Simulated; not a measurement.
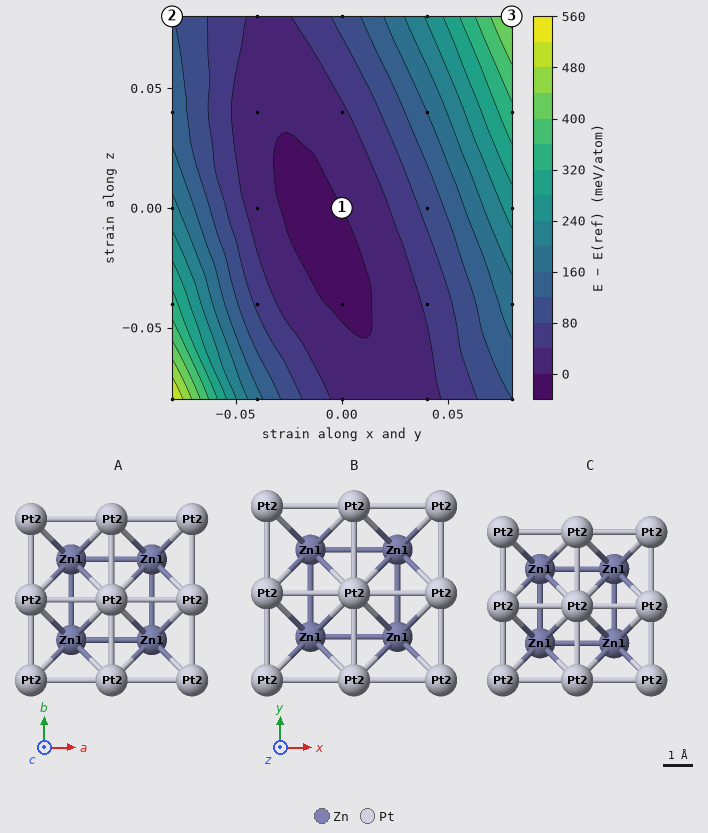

Energy scan for a crystal of ZnPt (P4/mmm), in which the cell is strained equally along x and y and separately along z, with the atoms kept at their fractional coordinates. x, y and z are the Cartesian axes of the input. The map is interpolated between the computed points (dots). The frames are shuffled; each belongs to one numbered point. The picture is a ball-and-stick view of the cell of the calculation, repeated 2 × 2 × 2 with one cell outlined, seen along the c axis.

The calculation used an electronic-structure code, DFT PBEsol, scalar-relativistic, plane waves, PAW. Set-up: plane-wave cutoff 420 eV; k-point mesh 16 × 16 × 14; occupations gaussian; smearing width 0.15 eV; no spin polarisation. Energies (free energies at the smearing named) are counted from the cell as listed in its source, which wasn't relaxed.

Q: Which frame belongs to which numbered point?

A: Point 1 is frame A, at (0.000, 0.000) and 0 meV/atom; 2 is frame C, at (−0.080, 0.080) and 121 meV/atom; 3 is frame B, at (0.080, 0.080) and 454 meV/atom. In pairs of (strain along x and y; strain along z): the lowest computed point lies at (0.000, −0.040) (−4 meV/atom), the highest at (−0.080, −0.080) (528 meV/atom). The valley is tilted: raising the in-plane strain is made harder by raising the strain along z. Over the ranges scanned the energy rises more along the first axis, the in-plane strain. The pressure runs from −26.9 GPa at (0.080, 0.080) to 78.2 GPa at (−0.080, −0.080).

Cost: 25 of the runs behind this (PBEsol single point; inputs of 2 atoms) took 8 to 15 s of wall time each (median 9.1 s), on one thread of Arm Neoverse V1 or Arm Neoverse V2. Launch command: `dft run input.yaml --threads 1 --pin off --max-ram 2560MiB --backend cpu --events-out ev --progress --plain --runs-dir out`. The hosts were shared, so the times are rough. The program was a development build.
